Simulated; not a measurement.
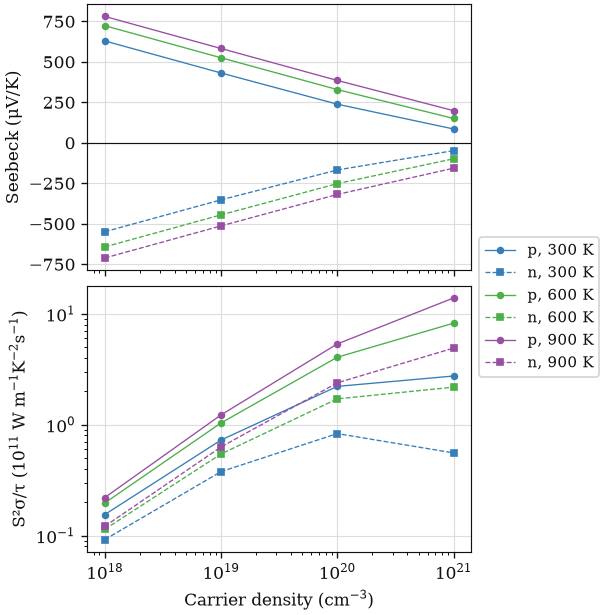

Seebeck coefficient and power factor over the relaxation time against doping (rigid bands, constant relaxation time).

Structure: ZrO₂, space group Fm-3m (No. 225), 3 atoms in the cell.

Method: DFT PBEsol, scalar-relativistic, plane waves, PAW, no spin polarisation, 8×8×8 k mesh, 420 eV cutoff.

Question: What are the Seebeck coefficients at 300 K and 10¹⁹ cm⁻³, and what do they say about the bands?

Answer: At 300 K and 10¹⁹ cm⁻³ the Seebeck coefficient is 432 μV/K for holes and −352 μV/K for electrons; the larger size for holes shows the larger density-of-states mass of the valence band.

Question: Which case has the largest power factor over τ?

Answer: The largest power factor over τ is for p type at 10²¹ cm⁻³ and 900 K, about 14 × 10¹¹ W m⁻¹ K⁻² s⁻¹.

Question: How does the Seebeck coefficient move with doping and temperature?

Answer: At 300 K it goes from 629 to 86 μV/K for holes and from −549 to −48 μV/K for electrons between 10¹⁸ cm⁻³ and 10²¹ cm⁻³, so its size falls as carriers are added. At 10¹⁹ cm⁻³ the hole value goes from 432 to 583 μV/K on heating to 900 K.

The bands are interpolated from a finite k mesh, so the values are approximate.

The run behind this (3 atoms in its input, 2 SCF iterations) took 3.1 min of wall time on one thread of AMD EPYC 9R45 (Zen 5), with a peak memory of 0.99 GiB. The command was `dft run input.yaml --threads 1 --pin off --max-ram 3072MiB --backend cpu --events-out ev --progress --plain --runs-dir out`. The host was shared, and the program was a development build.
